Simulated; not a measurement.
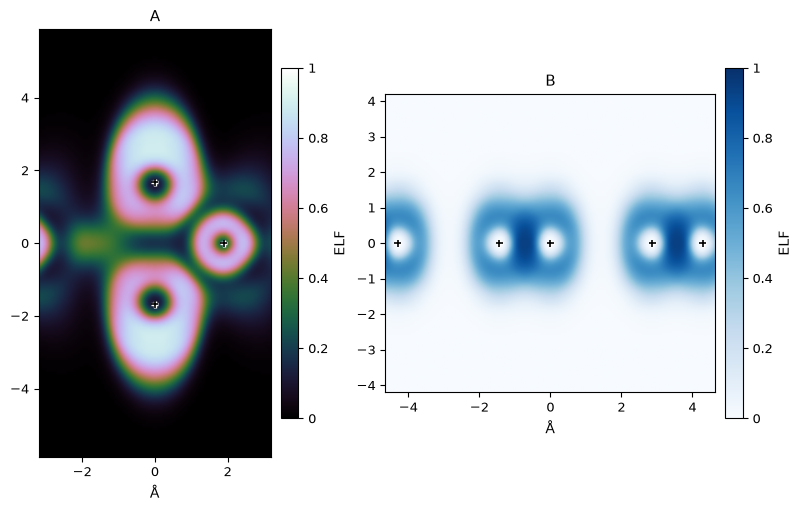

The ELF of 2 systems, each on a plane through atoms (crosses mark nuclei in the plane).

Level of theory: DFT PBE+D3(BJ), scalar-relativistic, plane waves, PAW.

System 1: C (slab), the (110) plane of the calculation cell, a cut from vacuum to vacuum. Changed on purpose from its base cell (strain along x +0.008, atoms relaxed).

```yaml
crystal:
  lattice:
    - [2.48543, 0.00000, 0.00000]
    - [-1.24272, 2.13536, 0.00000]
    - [0.00000, 0.00000, 26.00000]
  atoms:
    - { symbol: C, position: [0.00013, 0.00027, 0.50000] }
    - { symbol: C, position: [0.66653, 0.33307, 0.50000] }
```

System 2: MoSe₂ (slab), the (110) plane of the calculation cell, a cut from vacuum to vacuum. Computed without spin polarisation.

```yaml
crystal:
  lattice:
    - [3.28232, 0.00000, 0.00000]
    - [-1.64116, 2.84257, 0.00000]
    - [0.00000, 0.00000, 32.69704]
  atoms:
    - { symbol: Se, position: [0.33333, 0.66667, 0.44877] }
    - { symbol: Mo, position: [0.66667, 0.33333, 0.50000] }
    - { symbol: Se, position: [0.33333, 0.66667, 0.55123] }
```

Q: Match each panel to its system.

A: Panel A is system 2, MoSe₂: the plane holds Se and Mo. Mo–Se (2.53 Å): the ELF is about 0.50 at the midpoint. Panel B is system 1, C: the plane holds C. C–C (1.43 Å): the ELF peaks at about 0.95 between the atoms (a covalent bond).

Time and hardware: of two timed runs behind this (inputs of 2 to 3 atoms), the shorter took 24 s of wall time and the longer 28 s, on one thread of Arm Neoverse V2. For example: PBE+D3(BJ) relaxation, 28 s. Launch command: `dft run input.yaml --threads 1 --pin off --max-ram 2560MiB --backend cpu --events-out ev --progress --plain --runs-dir out`. The hosts were shared, so the times are rough. The program was a development build.
